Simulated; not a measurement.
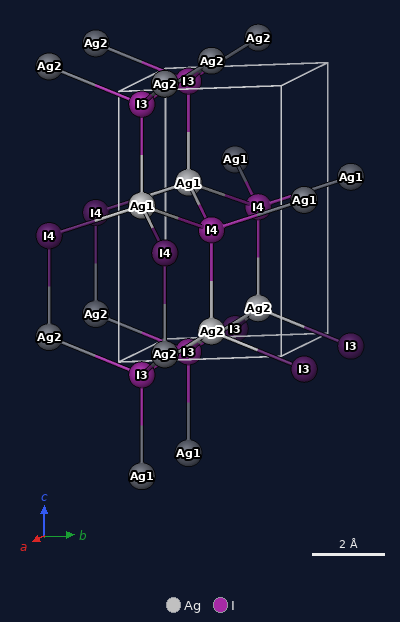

**Figure 1.** The structure as given in the input (ball-and-stick view of the cell of the calculation, repeated 2 × 1 × 1, seen slightly off an axis; neighbours outside the cell are drawn fainter; atoms are numbered from 1 in the order of the input). Near neighbours in the crystal (not all of them lie inside the picture): Ag has 4 I at 2.87 Å; I has 4 Ag at 2.87 Å.

**AgI: one change and its effect**

System: AgI (4 atoms in the cell).
Method of run 1: DFT, PBE, plane waves, PAW, no spin polarisation.

The structure derives from an entry of the Crystallography Open Database. Text and figures count atoms from 1; the logs count them from 0 in places.

**Input file, run 1**
```yaml
crystal:
  lattice:
    - [4.6858638363, 0.0, 0.0]
    - [-2.3429319181, 4.0580771209, 0.0]
    - [0.0, 0.0, 7.664452723]
  atoms:
    - { symbol: Ag, position: [0.6666666667, 0.3333333333, 0.6276573162] }
    - { symbol: Ag, position: [0.3333333333, 0.6666666667, 0.1276573162] }
    - { symbol: I, position: [0.6666666667, 0.3333333333, 0.0023426838] }
    - { symbol: I, position: [0.3333333333, 0.6666666667, 0.5023426838] }
basis:
  ecutwfc: 420
kpoints:
  mp_grid: { grid: [6, 6, 4] }
hamiltonian:
  xc: pbe
scf:
  occupations: { method: tetrahedron }
output:
  forces: true
  eigenvalues: true
  stress: true
```

Command:
```bash
dft run input.yaml --threads 1 --pin off --max-ram 2560MiB --backend cpu --events-out ev --progress --plain --runs-dir out
```

Hardware: 1 thread of Arm Neoverse V2, 24 GiB of memory available, shared host.

**Output, shortened to warnings, some set-up lines, iterations and results (run 1)**
```
Warning: output.forces, output.stress, relax.cell or npt_langevin: where a Kohn–Sham band that disperses or a degenerate level is filled in part under the method tetrahedron, the forces or the stress that this run publishes need not agree with its energy (scf.occupations.method in the input reference, under Limitations); prefer a smearing scheme for the forces or the stress
Basis set: ecut = 420 eV, 2839 PW (Γ), exchange–correlation on 64×64×108 points (8 copies of the dense FFT grid, shifted against one another)
Symmetry: 12 space group operations
k-points: 21 of 144 (time reversal used)
Initial density: superposition of atomic densities (neutral atoms: chi_scale 0, normalization atom), corrected by the library's trained network
[...]
SCF iter   1: F=—  HF=-30208.009765 eV  |F-HF|=—  |Δ(HF+E_count)|=         —  Δρ=9.07e-4  dr2=2.12e-3  ethr=1.77e-3  ⟨swp⟩=8.1  Hψ=4270  notcnv=0
SCF iter   2: F=—  HF=-30208.010529 eV  |F-HF|=—  |Δ(HF+E_count)|=   7.63e-4  Δρ=6.26e-4  dr2=9.49e-4  ethr=2.95e-6  ⟨swp⟩=3.5  Hψ=2061  notcnv=0  defer=50
SCF iter   3: F=—  HF=-30208.010603 eV  |F-HF|=—  |Δ(HF+E_count)|=   7.40e-5  Δρ=4.84e-4  dr2=2.67e-4  ethr=1.32e-6  ⟨swp⟩=3.0  Hψ=1874  notcnv=0  defer=50
SCF iter   4: F=—  HF=-30208.010560 eV  |F-HF|=—  |Δ(HF+E_count)|=   4.30e-5  Δρ=1.41e-4  dr2=2.68e-5  ethr=3.70e-7  ⟨swp⟩=2.8  Hψ=1509  notcnv=0  defer=50
SCF iter   5: F=—  HF=-30208.010567 eV  |F-HF|=—  |Δ(HF+E_count)|=   7.48e-6  Δρ=5.05e-5  dr2=5.02e-6  ethr=3.73e-8  ⟨swp⟩=3.1  Hψ=1503  notcnv=0  defer=50
SCF iter   6: F=—  HF=-30208.010575 eV  |F-HF|=—  |Δ(HF+E_count)|=   8.30e-6  Δρ=1.16e-5  dr2=2.93e-7  ethr=6.97e-9  ⟨swp⟩=4.0  Hψ=1621  notcnv=0  defer=50
SCF iter   7: F=—  HF=-30208.010576 eV  |F-HF|=—  |Δ(HF+E_count)|=   5.55e-7  Δρ=8.07e-6  dr2=1.14e-7  ethr=1.39e-10  ⟨swp⟩=8.2  Hψ=3778  notcnv=0
SCF iter   8: F=-30208.010576 eV  HF=-30208.010576 eV  |F-HF|=6.37e-9  |Δ(HF+E_count)|=   8.27e-8  Δρ=1.75e-6  dr2=4.68e-9  ethr=1.39e-10  ⟨swp⟩=4.3  Hψ=2926  notcnv=0
SCF 1 converged in 8 iterations: F = -30208.010576 eV  dr2 = 4.68e-9
SCF converged after 8 iterations
Stability not checked: this state was not tested for a lower state beside it, because cold or Methfessel-Paxton smearing, or corrected tetrahedra, fill the levels in a way that the test cannot read (fill_not_monotonic; see scf.lower_state_search)
Free energy (F): -30208.010576 eV
Harris-Foulkes:  -30208.010576 eV  (|F-HF|=6.37e-9)
Internal energy: -30208.010576 eV  (E = F + TS)
E sigma→0 (E₀):  -30208.010576 eV
Fermi energy:    5.916673 eV
--- Per-component energies (eV) ---
  E_band       = -1606.367314
  E_kinetic    = 1432.447363
  E_local      = -11311.592718  (includes V_loc(G=0)·N_el)
  E_nonlocal   = -15.872366
  E_hartree    = 5337.825395
  E_xc         = -622.152599
  E_vxc        = -721.870961  (∫ρ·V_xc dr)
  E_paw        = -17442.321682  (= ΣΔE_a)
  E_vpaw       = -1665.135070  (= ΣTr[D̂ρ^β])
  E_aug_tail   = 0.000535  (compensation charges beyond the density's cutoff)
  E_ewald      = -7586.344504
  E_smearing   = -0.000000  (= −TS)
  E_closure    = 0.000000  (closes the sum)
  Σ components = -30208.010576   (vs F -30208.010576, Δ=0.00e0)
--- Forces (eV/Å), atoms counted from 1 ---
  atom   1  Ag     0.00000000     0.00000000    -0.00148278
  atom   2  Ag    -0.00000000    -0.00000000    -0.00148278
  atom   3  I     -0.00000000     0.00000000     0.00148433
  atom   4  I     -0.00000000    -0.00000000     0.00148433
  max |Σ_I F_I| component: 3.08e-6 eV/Å
--- Stress (GPa, compression-positive) ---
       -0.013877      -0.000000       0.000000
       -0.000000      -0.013877       0.000000
        0.000000       0.000000      -0.007932
  P = ⅓ Tr σ = -0.0119 GPa (-0.119 kbar)
```

For run 2 the input was changed thus:
```diff
-  occupations: { method: tetrahedron }
+  occupations: { method: tetrahedron_uncorrected }
```

How does run 2 compare with run 1?

The energy doesn't change within 0.01 meV per atom. The number of SCF iterations is the same.

**Output, shortened to warnings, some set-up lines, iterations and results (run 2)**
```
Basis set: ecut = 420 eV, 2839 PW (Γ), exchange–correlation on 64×64×108 points (8 copies of the dense FFT grid, shifted against one another)
Symmetry: 12 space group operations
k-points: 21 of 144 (time reversal used)
Initial density: superposition of atomic densities (neutral atoms: chi_scale 0, normalization atom), corrected by the library's trained network
[...]
SCF iter   1: F=—  HF=-30208.009765 eV  |F-HF|=—  |Δ(HF+E_count)|=         —  Δρ=9.07e-4  dr2=2.12e-3  ethr=1.77e-3  ⟨swp⟩=8.1  Hψ=4270  notcnv=0
SCF iter   2: F=—  HF=-30208.010529 eV  |F-HF|=—  |Δ(HF+E_count)|=   7.63e-4  Δρ=6.26e-4  dr2=9.49e-4  ethr=2.95e-6  ⟨swp⟩=3.5  Hψ=2061  notcnv=0  defer=50
SCF iter   3: F=—  HF=-30208.010603 eV  |F-HF|=—  |Δ(HF+E_count)|=   7.40e-5  Δρ=4.84e-4  dr2=2.67e-4  ethr=1.32e-6  ⟨swp⟩=3.0  Hψ=1874  notcnv=0  defer=50
SCF iter   4: F=—  HF=-30208.010560 eV  |F-HF|=—  |Δ(HF+E_count)|=   4.30e-5  Δρ=1.41e-4  dr2=2.68e-5  ethr=3.70e-7  ⟨swp⟩=2.8  Hψ=1509  notcnv=0  defer=50
SCF iter   5: F=—  HF=-30208.010567 eV  |F-HF|=—  |Δ(HF+E_count)|=   7.48e-6  Δρ=5.05e-5  dr2=5.02e-6  ethr=3.73e-8  ⟨swp⟩=3.1  Hψ=1503  notcnv=0  defer=50
SCF iter   6: F=—  HF=-30208.010575 eV  |F-HF|=—  |Δ(HF+E_count)|=   8.30e-6  Δρ=1.16e-5  dr2=2.93e-7  ethr=6.97e-9  ⟨swp⟩=4.0  Hψ=1621  notcnv=0  defer=50
SCF iter   7: F=—  HF=-30208.010576 eV  |F-HF|=—  |Δ(HF+E_count)|=   5.55e-7  Δρ=8.07e-6  dr2=1.14e-7  ethr=1.39e-10  ⟨swp⟩=8.2  Hψ=3778  notcnv=0
SCF iter   8: F=-30208.010576 eV  HF=-30208.010576 eV  |F-HF|=6.37e-9  |Δ(HF+E_count)|=   8.27e-8  Δρ=1.75e-6  dr2=4.68e-9  ethr=1.39e-10  ⟨swp⟩=4.3  Hψ=2926  notcnv=0
SCF 1 converged in 8 iterations: F = -30208.010576 eV  dr2 = 4.68e-9
SCF converged after 8 iterations
Free energy (F): -30208.010576 eV
Harris-Foulkes:  -30208.010576 eV  (|F-HF|=6.37e-9)
Internal energy: -30208.010576 eV  (E = F + TS)
E sigma→0 (E₀):  -30208.010576 eV
Fermi energy:    5.916673 eV
--- Per-component energies (eV) ---
  E_band       = -1606.367314
  E_kinetic    = 1432.447363
  E_local      = -11311.592718  (includes V_loc(G=0)·N_el)
  E_nonlocal   = -15.872366
  E_hartree    = 5337.825395
  E_xc         = -622.152599
  E_vxc        = -721.870961  (∫ρ·V_xc dr)
  E_paw        = -17442.321682  (= ΣΔE_a)
  E_vpaw       = -1665.135070  (= ΣTr[D̂ρ^β])
  E_aug_tail   = 0.000535  (compensation charges beyond the density's cutoff)
  E_ewald      = -7586.344504
  E_smearing   = -0.000000  (= −TS)
  E_closure    = 0.000000  (closes the sum)
  Σ components = -30208.010576   (vs F -30208.010576, Δ=0.00e0)
--- Forces (eV/Å), atoms counted from 1 ---
  atom   1  Ag     0.00000000     0.00000000    -0.00148278
  atom   2  Ag    -0.00000000    -0.00000000    -0.00148278
  atom   3  I     -0.00000000     0.00000000     0.00148433
  atom   4  I     -0.00000000    -0.00000000     0.00148433
  max |Σ_I F_I| component: 3.08e-6 eV/Å
--- Stress (GPa, compression-positive) ---
       -0.013877      -0.000000       0.000000
       -0.000000      -0.013877       0.000000
        0.000000       0.000000      -0.007932
  P = ⅓ Tr σ = -0.0119 GPa (-0.119 kbar)
```

**The two runs side by side**

```tsv
quantity	run 1	run 2
outcome	converged	converged
free energy per atom (eV)	−7552.0026	−7552.0026
gap on the mesh (eV)	1.37	1.37
pressure (GPa)	−0.01	−0.01
largest force (eV/Å)	0.001	0.001
SCF iterations	8	8
irreducible k-points	21	21
plane waves at Γ	2839	2839
wall time (shared host)	11 s	11 s
```
